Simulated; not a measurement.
Read the following structure.

```cif
data_structure
_symmetry_space_group_name_H-M 'P 1'
_symmetry_Int_Tables_number 1
_cell_length_a 5.6494
_cell_length_b 5.6494
_cell_length_c 5.6494
_cell_angle_alpha 90.000
_cell_angle_beta 90.000
_cell_angle_gamma 90.000
_cell_volume 180.31
loop_
_atom_site_label
_atom_site_type_symbol
_atom_site_fract_x
_atom_site_fract_y
_atom_site_fract_z
_atom_site_occupancy
Mn1 Mn 0.00000 0.00000 0.00000 1
Se1 Se 0.50000 0.00000 0.00000 1
Mn2 Mn 0.00000 0.50000 0.50000 1
Se2 Se 0.50000 0.50000 0.50000 1
Mn3 Mn 0.50000 0.00000 0.50000 1
Se3 Se 0.00000 0.00000 0.50000 1
Mn4 Mn 0.50000 0.50000 0.00000 1
Se4 Se 0.00000 0.50000 0.00000 1
```

Q: What crystal do these data define?

A: The material is MnSe. Space group: Fm-3m (No. 225). Lattice: face-centred cubic. The prototype is rock salt (NaCl type). One cell contains 4 Mn, 4 Se, 8 atoms in all. The Mn atoms are each bonded to six Se in an octahedral arrangement at 2.82 Å. Around each Se lie six Mn in an octahedral arrangement at 2.82 Å. The bonds build a three-dimensional framework.

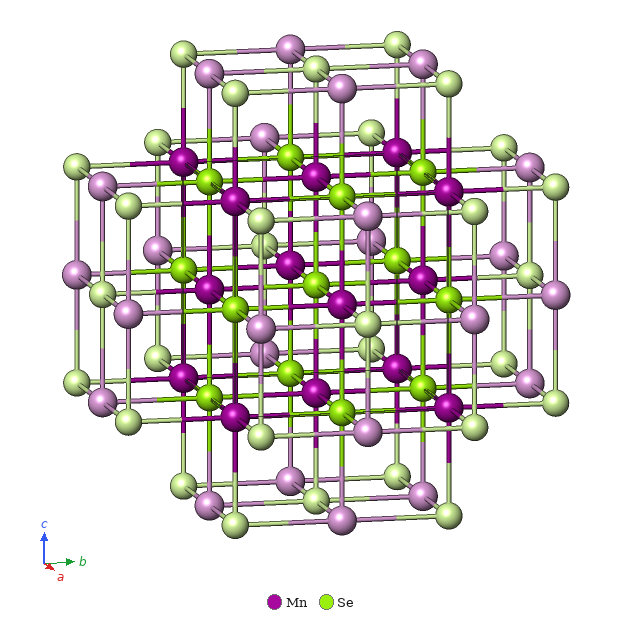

View slightly off an axis, drawn as a ball-and-stick model. The frame is the conventional unit cell; atoms at its boundary are shown with their periodic copies. Neighbours across the faces are drawn wherever a bond reaches them, in fainter colours.

Provenance: a structure as deposited in the Crystallography Open Database. The cell was then strained or its atoms displaced on purpose. It was run through an electronic-structure code as a DFT input.

At this level of theory the cell isn't at rest (stretched, at -6 GPa), so its distances can differ from those at equilibrium, the more so the softer the solid.

Run time: the run behind this (2 atoms in its input) took 9.4 s (wall time) on one thread of Arm Neoverse V1, with a peak memory of 0.39 GiB. Launch command: `dft run input.yaml --threads 1 --pin off --max-ram 3072MiB --backend cpu --events-out ev --progress --plain --runs-dir out`. The host was shared with other jobs. The program was a development build.
